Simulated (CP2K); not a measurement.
**Energy of AlN along an even scaling of the cell**

System: AlN (Fm-3m, 2 atoms in the cell).
Method: Kohn-Sham DFT of a periodic cell, PBEsol, GTH-PBE with UZH-TZVP basis, no spin polarisation (CP2K 2026.2).

The 6 runs differ only in the geometry, by an even scaling of the cell at fixed fractional positions. The structure derives from a Materials Project entry.

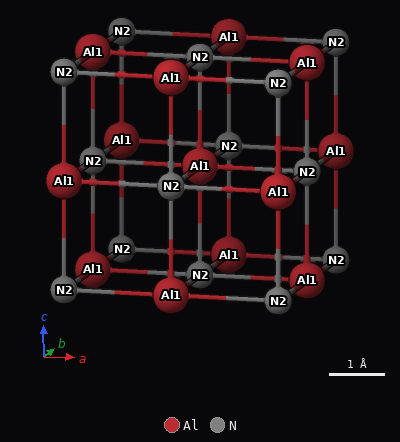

Figure 1. The structure of run 4 (ball-and-stick view of the cell 4 times as large as that of the calculation, set on its symmetry axes, seen slightly off an axis; atoms are numbered from 1 in the order of the input). An atom can appear more than once, as a periodic image.

**Input of run 4**
```
&GLOBAL
  PROJECT aln_eos
  RUN_TYPE ENERGY_FORCE
  PRINT_LEVEL LOW
&END GLOBAL
&FORCE_EVAL
  METHOD QS
  STRESS_TENSOR ANALYTICAL
  &DFT
    BASIS_SET_FILE_NAME BASIS_MOLOPT_UZH
    POTENTIAL_FILE_NAME POTENTIAL_UZH
    WFN_RESTART_FILE_NAME previous-RESTART.kp
    &MGRID
      CUTOFF 450
      REL_CUTOFF 60
      NGRIDS 4
    &END MGRID
    &QS
      METHOD GPW
      EPS_DEFAULT 1.0E-9
    &END QS
    &KPOINTS
      SCHEME MONKHORST-PACK 11 11 11
      GAMMA_CENTERED T
      SYMMETRY T
      SYMMETRY_BACKEND SPGLIB
    &END KPOINTS
    &SCF
      SCF_GUESS RESTART
      EPS_SCF 1.0E-6
      MAX_SCF 100
      ADDED_MOS 10
      CHOLESKY OFF
      EPS_EIGVAL 1.0E-7
      &DIAGONALIZATION ON
        ALGORITHM STANDARD
      &END DIAGONALIZATION
      &MIXING ON
        METHOD BROYDEN_MIXING
        ALPHA 0.4
        BETA 1.5
        NBUFFER 8
      &END MIXING
      &SMEAR ON
        METHOD FERMI_DIRAC
        ELECTRONIC_TEMPERATURE [K] 580.226
      &END SMEAR
    &END SCF
    &XC
      &XC_FUNCTIONAL
        &GGA_X_PBE_SOL
        &END GGA_X_PBE_SOL
        &GGA_C_PBE_SOL
        &END GGA_C_PBE_SOL
      &END XC_FUNCTIONAL
    &END XC
    &PRINT
      &KPOINTS ON
      &END KPOINTS
      &MULLIKEN ON
      &END MULLIKEN
      &MO ON
        ENERGIES T
        OCCUPATION_NUMBERS T
        &EACH
          QS_SCF 0
        &END EACH
        ADD_LAST NUMERIC
      &END MO
    &END PRINT
  &END DFT
  &SUBSYS
    &CELL
      A 2.8962980929 0.0000000000 0.0000000000
      B 1.4481490464 2.5082677254 0.0000000000
      C 1.4481490464 0.8360892418 2.3648174901
      PERIODIC XYZ
    &END CELL
    &COORD
      Al  2.8962980928 1.6721784836 1.1824087451
      N   0.0000000000 0.0000000000 0.0000000000
    &END COORD
    &KIND Al
      BASIS_SET TZVP-MOLOPT-PBE-GTH-q3
      POTENTIAL GTH-PBE-q3
    &END KIND
    &KIND N
      BASIS_SET TZVP-MOLOPT-PBE-GTH-q5
      POTENTIAL GTH-PBE-q5
    &END KIND
    &PRINT
      &ATOMIC_COORDINATES ON
      &END ATOMIC_COORDINATES
      &CELL ON
      &END CELL
    &END PRINT
  &END SUBSYS
  &PRINT
    &FORCES ON
    &END FORCES
    &STRESS_TENSOR ON
    &END STRESS_TENSOR
  &END PRINT
&END FORCE_EVAL
```

Command:
```bash
OMP_NUM_THREADS=1 cp2k.psmp -i aln_eos.inp -o aln_eos.out
```

Run 3 differs from it as follows:
```diff
-      A 2.8962980929 0.0000000000 0.0000000000
-      B 1.4481490464 2.5082677254 0.0000000000
-      C 1.4481490464 0.8360892418 2.3648174901
+      A 2.8579320113 0.0000000000 0.0000000000
+      B 1.4289660056 2.4750417241 0.0000000000
+      C 1.4289660056 0.8250139080 2.3334917157
-      Al  2.8962980928 1.6721784836 1.1824087451
+      Al  2.8579320112 1.6500278160 1.1667458579
```

**Results, with one run withheld**

| run | volume per atom (Å³) | free energy per atom, from the lowest run given (meV) | pressure (GPa) | gap on the mesh (eV) |
| --- | --- | --- | --- | --- |
| 1 | 7.916 | 19.49 | 16.35 | 5.03 |
| 2 | 8.085 | 5.89 | 10.03 | 4.83 |
| 3 | 8.253 | ? | ? | ? |
| 4 | 8.590 | 0.00 | −5.56 | 4.28 |
| 5 | 8.758 | 8.11 | −9.82 | 4.11 |
| 6 | 8.927 | 20.49 | −13.67 | 3.95 |

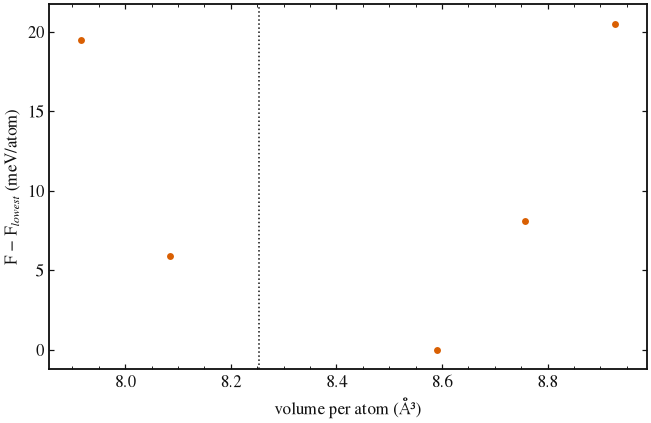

Figure 2. Free energy per atom of the runs given; the dotted line marks run 3.

Estimate the energy of run 3 from the others.

A cubic polynomial in V^(−2/3) (the Birch–Murnaghan form), fitted to the 5 runs given, misses them by at most 0.04 meV per atom. With x = V^(−2/3) − 0.24123 Å⁻², it reads F = −3.1975 − 442.34 x + 2.4975e+05 x² − 3.1506e+05 x³ (meV per atom). At run 3 it gives −1.52 meV per atom, and the run itself gives −1.63. The slope of the fit gives a pressure −dF/dV of 4.31 GPa there, and the run prints 4.31 GPa. The fit has its minimum at 8.394 Å³ per atom, where V d²F/dV² gives 248 GPa: the bulk modulus at this level, since symmetry fixes the shape and the positions. The gap on the mesh goes, without turning, from 5.03 eV in run 1 to 3.95 eV in run 6; run 3 has 4.64 eV. These are gaps of this functional on this mesh, which can miss the band edges; they aren't the measured gap.

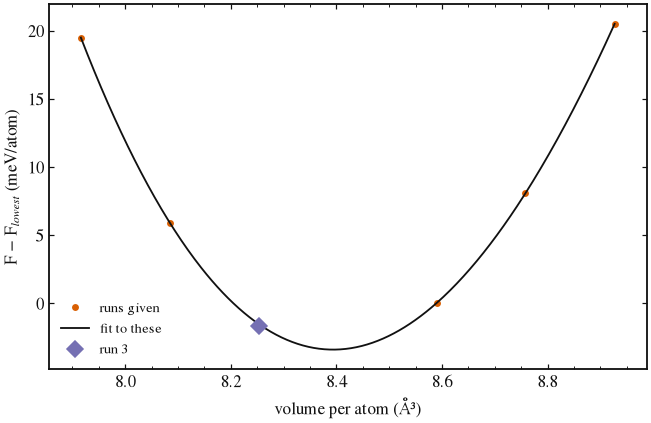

Figure 3. The fit and the withheld run.

**Some lines of the output (run 3)**
```
[...]
 MO| Band gap:            0.263852 a.u.          7.179786 eV
 MO| Band gap:            0.295269 a.u.          8.034674 eV
 MO| Band gap:            0.327568 a.u.          8.913573 eV
 MO| Band gap:            0.311581 a.u.          8.478554 eV
 MO| Band gap:            0.290969 a.u.          7.917677 eV
 MO| Band gap:            0.273452 a.u.          7.441018 eV
 MO| Band gap:            0.279182 a.u.          7.596917 eV
 MO| Band gap:            0.291718 a.u.          7.938047 eV
 MO| Band gap:            0.310876 a.u.          8.459366 eV
 MO| Band gap:            0.327223 a.u.          8.904185 eV
 MO| Band gap:            0.290429 a.u.          7.902985 eV
 MO| Band gap:            0.289190 a.u.          7.869270 eV
 MO| Band gap:            0.333867 a.u.          9.084994 eV
 MO| Band gap:            0.349822 a.u.          9.519135 eV
```

Time and hardware: 6 timed runs behind this (PBEsol single point; inputs of 2 atoms) needed 42 to 91 s of wall time each (median 53 s), on one thread of Intel Xeon 6975P-C (Granite Rapids). The hosts were shared with other jobs, which can slow a run.
